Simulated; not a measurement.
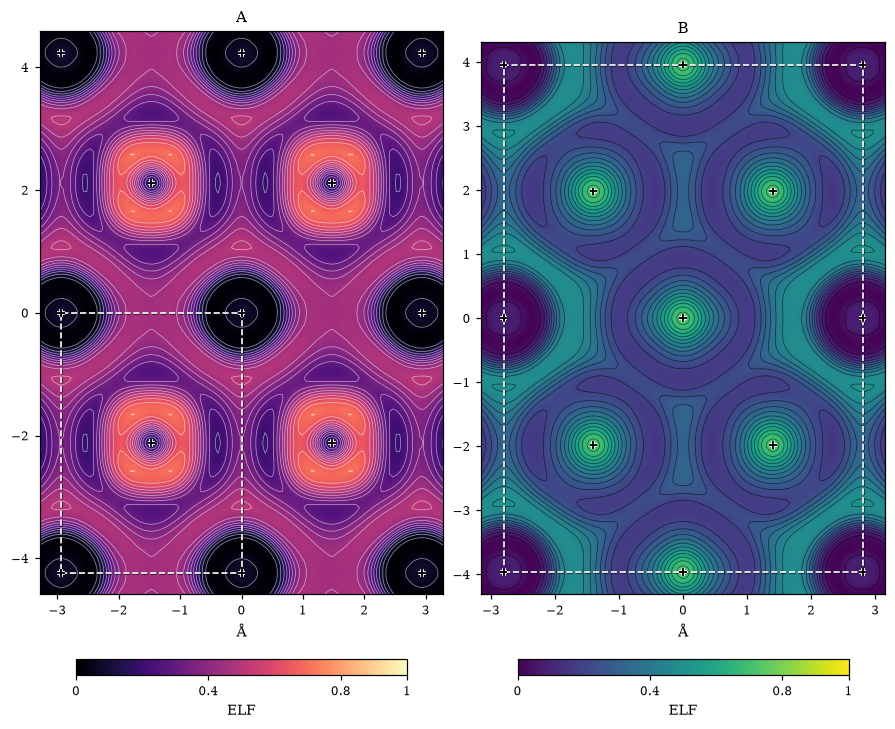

The ELF of 2 systems, each on a plane through atoms (crosses mark nuclei in the plane).

The calculation used DFT r2SCAN, scalar-relativistic, plane waves, PAW.

System 1: AlNi$_{3}$, the (110) plane of the conventional cell. Space group Fm-3m; a cell that goes back to a database of computed crystals (as listed there, or changed since), not necessarily the ambient phase; started from the database_225 prototype, which need not be the ambient phase; the program warned that a starting moment wasn't kept; spin-polarised, but the moments vanished.

```yaml
crystal:
  lattice:
    - [5.60378, 0.00000, 0.00000]
    - [0.00000, 5.60378, 0.00000]
    - [0.00000, 0.00000, 5.60378]
  atoms:
    - { symbol: Al, position: [0.50000, 0.00000, 0.00000] }
    - { symbol: Al, position: [0.00000, 0.50000, 0.00000] }
    - { symbol: Al, position: [0.00000, 0.00000, 0.50000] }
    - { symbol: Al, position: [0.50000, 0.50000, 0.50000] }
    - { symbol: Ni, position: [0.25000, 0.25000, 0.25000] }
    - { symbol: Ni, position: [0.75000, 0.75000, 0.25000] }
    - { symbol: Ni, position: [0.75000, 0.25000, 0.75000] }
    - { symbol: Ni, position: [0.25000, 0.75000, 0.75000] }
    - { symbol: Ni, position: [0.00000, 0.00000, 0.00000] }
    - { symbol: Ni, position: [0.50000, 0.50000, 0.00000] }
    - { symbol: Ni, position: [0.50000, 0.00000, 0.50000] }
    - { symbol: Ni, position: [0.00000, 0.50000, 0.50000] }
    - { symbol: Ni, position: [0.75000, 0.25000, 0.25000] }
    - { symbol: Ni, position: [0.25000, 0.75000, 0.25000] }
    - { symbol: Ni, position: [0.25000, 0.25000, 0.75000] }
    - { symbol: Ni, position: [0.75000, 0.75000, 0.75000] }
```

System 2: AlRu, the (11̄0) plane of the conventional cell. Space group P4/mmm; a structure from a database of computed crystals, not necessarily the ambient phase; changed on purpose from its base cell (uniaxial strain along a, b, c and atoms relaxed: -1.5 %); computed without spin polarisation.

```xyz
2
Lattice="0.0000 2.9961 0.0000 0.0000 0.0000 2.9961 2.9378 0.0000 0.0000" Properties=species:S:1:pos:R:3 pbc="T T T"
Al    0.0000    0.0000    0.0000
Ru    1.4689    1.4981    1.4981
```

Question: Match each panel to its system.

Answer: Panel A is system 2, AlRu: the plane holds Al and Ru. Al–Ru (2.58 Å): the ELF is about 0.35 at the midpoint. Panel B is system 1, AlNi$_{3}$: the plane holds Al and Ni. Al–Ni (2.43 Å): the ELF is about 0.40 at the midpoint.

Of two timed runs behind this (r2SCAN cell relaxation; inputs of 2 to 4 atoms), the shorter took 1.8 min of wall time and the longer 3.2 min, on one thread of Intel Xeon Platinum 8259CL (Skylake/Cascade Lake). Launch command of the longer: `dft run input.yaml --threads 1 --pin off --max-ram 3072MiB --backend cpu --events-out ev --progress --plain --runs-dir out`. The hosts were shared with other jobs. The program was a development build.
